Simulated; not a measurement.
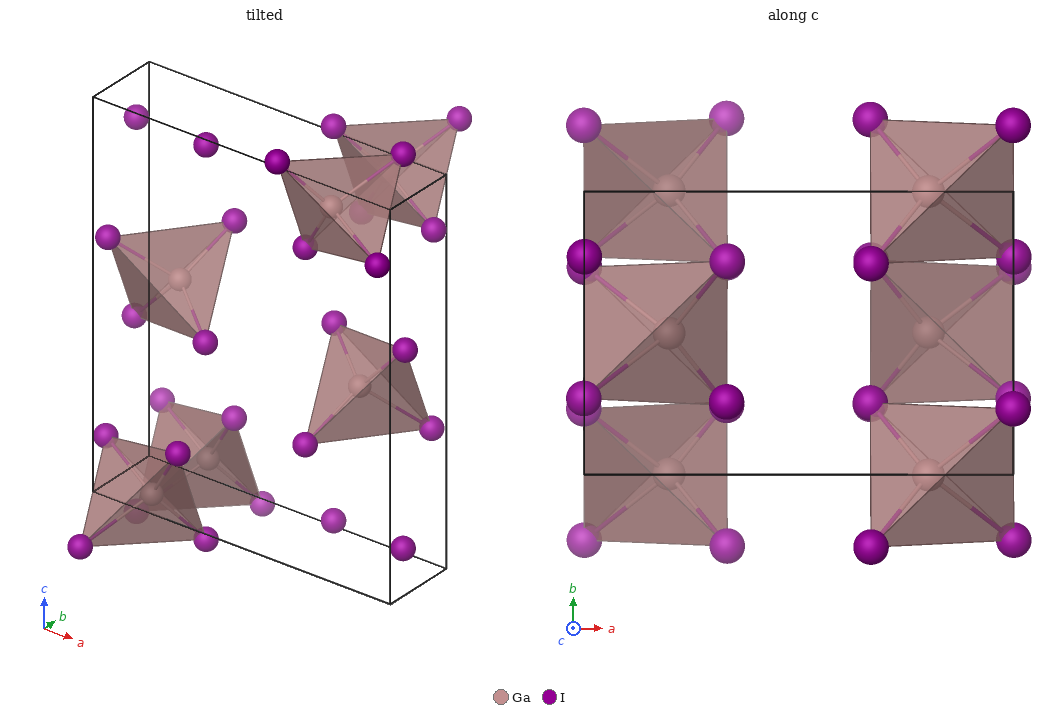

An orthographic polyhedral view of the structure, slightly off an axis and along the c axis. The lines enclose the conventional unit cell; boundary atoms appear with their images. A few atoms beyond the faces are included.

GaI3, space group P2_1/c (No. 14), a = 9.548 Å, b = 6.002 Å, c = 11.788 Å, α = 90.00°, β = 107.75°, γ = 90.00°. Its origin is a structure listed in the Materials Project. Earlier steps of the study may have refined or changed the cell and positions. An electronic-structure calculation with the program was run on it.

This one geometry was computed with an electronic-structure code (DFT, plane waves, PAW) at five levels of theory: HSE06, PBE, PBE0, PBE with spin-orbit coupling and r2SCAN.

**How does the band gap change with the level of theory?**

PBE with spin-orbit coupling: a gap of 1.87 eV, indirect; PBE: a gap of 2.13 eV, indirect; r2SCAN: a gap of 2.47 eV, indirect, though the smallest direct gap is only 3 meV larger; HSE06: a gap of 3.10 eV, direct; PBE0: a gap of 3.80 eV, direct.

**Collect the results in a table.**

| level | cutoff (eV) | k-mesh of the run's cell | gap (eV) | pressure (GPa) |
| --- | --- | --- | --- | --- |
| HSE06 | 420 | 2×4×2 | 3.10 | 0.8 |
| PBE | 420 | 4×4×2 | 2.13 | 1.6 |
| PBE0 | 420 | 2×4×2 | 3.80 | 0.7 |
| PBE with spin-orbit coupling | 420 | 4×4×2 | 1.87 | 1.8 |
| r2SCAN | 500 | 4×4×2 | 2.47 | 0.7 |

Gaps are taken on the k-mesh, the band path or extra points of each run.

Run times: 5 timed runs behind this (inputs of 16 atoms) took 9.7 s to 5.4 min of wall time each (median 32 s), on one NVIDIA H100 GPU, with 2 threads of AMD EPYC 7R13 (Zen 3). Among them: r2SCAN single point, 9.7 s; PBE band structure, 32 s; PBE0 single point, 5.4 min; HSE06 single point, 5.4 min. Each time covers all that its run computed. The hosts were shared with other jobs. The program was a development build.
